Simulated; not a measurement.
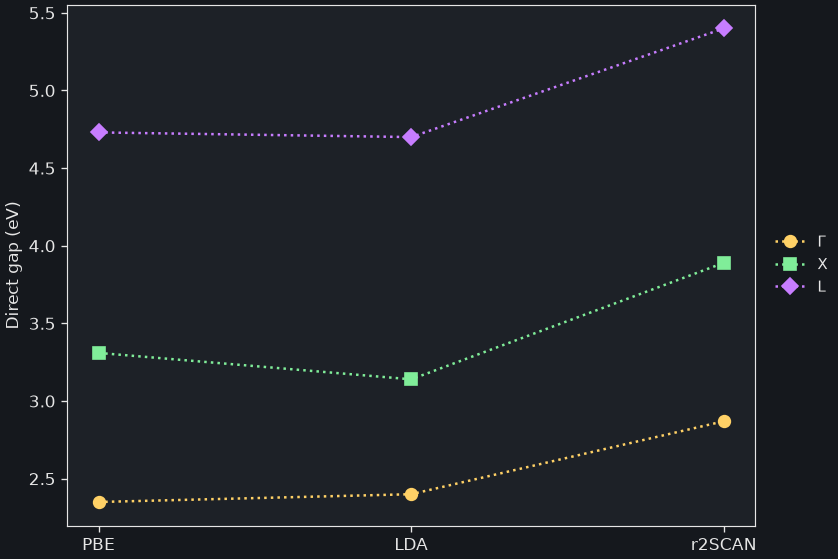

Direct gap at each named k point, by several methods on one cell of rocksalt GaN, space group Fm-3m, 2 atoms in the primitive cell; cubic a = 4.270 Å. All runs are with spin-orbit coupling and carry no moments. The smallest gap is indirect or lies off these points.

Does r2SCAN open these direct gaps by one amount over PBE?

The shifts are +0.52 eV at Γ, +0.58 eV at X and +0.67 eV at L, and at points that aren't plotted +0.59 eV (K) and +0.52 eV (W): over the named points that both runs hold, a spread of 0.15 eV on a mean of 0.58 eV, so one shift describes them only roughly.

How do the methods rank at Γ?

From low to high: PBE 2.35, LDA 2.40, r2SCAN 2.87 eV.

| method | program | Γ (eV) | X (eV) | L (eV) |
| --- | --- | --- | --- | --- |
| PBE | unnamed code | 2.35 | 3.31 | 4.73 |
| LDA | unnamed code | 2.40 | 3.14 | 4.70 |
| r2SCAN | unnamed code | 2.87 | 3.89 | 5.40 |

Settings. PBE: built-in PAW, 8×8×8 k mesh, 420 eV cutoff, Fermi-Dirac smearing of 0.05 eV. LDA: built-in PAW, 8×8×8 k mesh, 420 eV cutoff, Fermi-Dirac smearing of 0.05 eV. r2SCAN: built-in PAW, 8×8×8 k mesh, 500 eV cutoff, Fermi-Dirac smearing of 0.05 eV.

These are three of the 6 methods that were run on this cell. LDA, GGA and most meta-GGA functionals understate gaps. The usual form of GaN is wurtzite. LDA and r2SCAN: the PAW data sets were made with another functional. Over all k points computed the smallest gap is 0.40 eV in PBE, 0.20 eV in LDA and 0.91 eV in r2SCAN.

Wall times with 2 atoms in the input: PBE band structure with spin-orbit coupling, 4.1 s on 2 threads of Arm Neoverse V2; LDA band structure with spin-orbit coupling, 5.4 s on 2 threads of Arm Neoverse V1; r2SCAN band structure with spin-orbit coupling, 15 s on 2 threads of Arm Neoverse V2. The times give a sense of scale, and aren't a controlled comparison. The hosts were shared with other jobs. The program was a development build.
